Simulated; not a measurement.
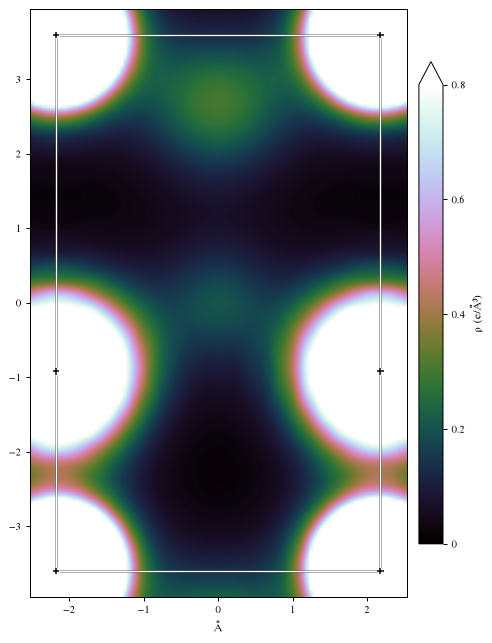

The valence electron density on a plane through atoms (crosses mark nuclei in the plane).

The calculation used an electronic-structure code, DFT, LDA, PAW with the program's default frozen-core files, scalar-relativistic; relaxation of cell and atoms.

Candidates:
A. HfC, a = 4.57 Å, b = 4.57 Å, c = 4.57 Å, α = 90.00°, β = 90.00°, γ = 90.00°. Space group Fm-3m.
B. AgI, a = 4.36 Å, b = 4.36 Å, c = 7.19 Å, α = 90.00°, β = 90.00°, γ = 120.00°. Space group P6₃mc; computed pressure about 4 GPa in this cell.
C. CuCl, a = 3.62 Å, b = 3.62 Å, c = 6.06 Å, α = 90.00°, β = 90.00°, γ = 120.00°. Space group P6₃mc; computed pressure about 2 GPa in this cell; computed without spin polarisation.

**Which system is this?**

Candidate B: AgI on the (100) plane of the conventional cell, which holds Ag and I. Ag–I (2.67 Å): ρ at the midpoint is about 0.42 e/Å³.

Cost: 3 timed runs behind this (LDA relaxation; inputs of 2 to 4 atoms) needed 7.3 to 35 s of wall time each, on one thread of AMD EPYC 9R45 (Zen 5) or Intel Xeon 6975P-C (Granite Rapids). The hosts were shared, so the times are rough. The program was a development build.
